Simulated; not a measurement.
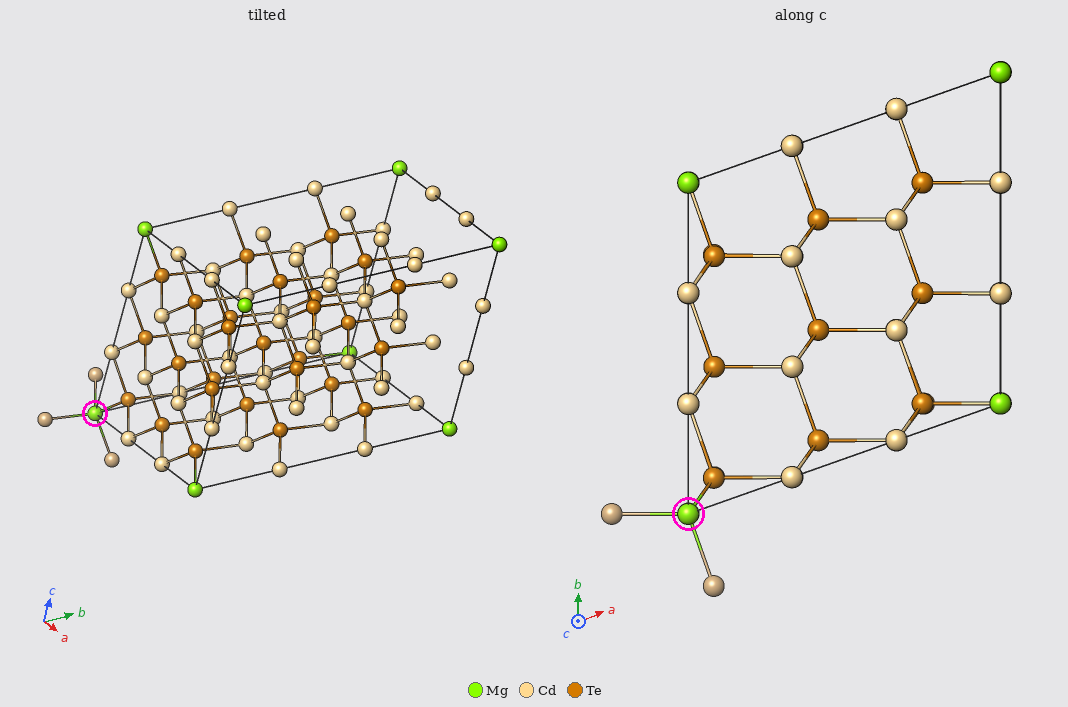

A ball-and-stick picture of a crystal structure, seen slightly off an axis and along the c axis. Thin lines show the simulation cell, with boundary atoms drawn in all their periodic places. The neighbours of the ringed atom that lie outside the box are added in fainter colours.

The cell is given by a = 13.322 Å, b = 13.322 Å, c = 13.322 Å, α = 60.00°, β = 60.00°, γ = 60.00°.

Counted as bonded: Cd–Te up to 3.43 Å, Mg–Te up to 3.36 Å (cut-off distances).

The composition is MgCd26Te27.

### To which lattice type does it belong?

Face-centred cubic.

### Give the element and the coordination of the marked atom.

It is the only magnesium atom in the cell, bonded to four Te in a tetrahedral arrangement at about 2.7 Å.

### What lies around Cd?

Four Te in a tetrahedral arrangement at about 2.7 Å.

### Is the bonded network molecular, chain-like, layered or three-dimensional?

The bonds build a three-dimensional framework.

Its origin is a structure as deposited in the Crystallography Open Database, repeated into a supercell with a point defect put in. The atoms were relaxed in a fixed cell with DFT, PBE, plane-wave PAW, scalar-relativistic, frozen cores.

At this level of theory the cell isn't at rest (compressed, at 8 GPa), so its distances can differ from those at equilibrium, the more so the softer the solid.

Timing: the run behind this (54 atoms in its input) needed 3.7 min of wall time on 4 threads of Intel Xeon Platinum 8375C (Ice Lake), with a peak memory of 5.8 GiB. Command: `dft run input.yaml --threads 4 --pin off --max-ram 8192MiB --backend cpu --events-out ev --progress --plain --runs-dir out`. The host was shared, and the program was a development build.
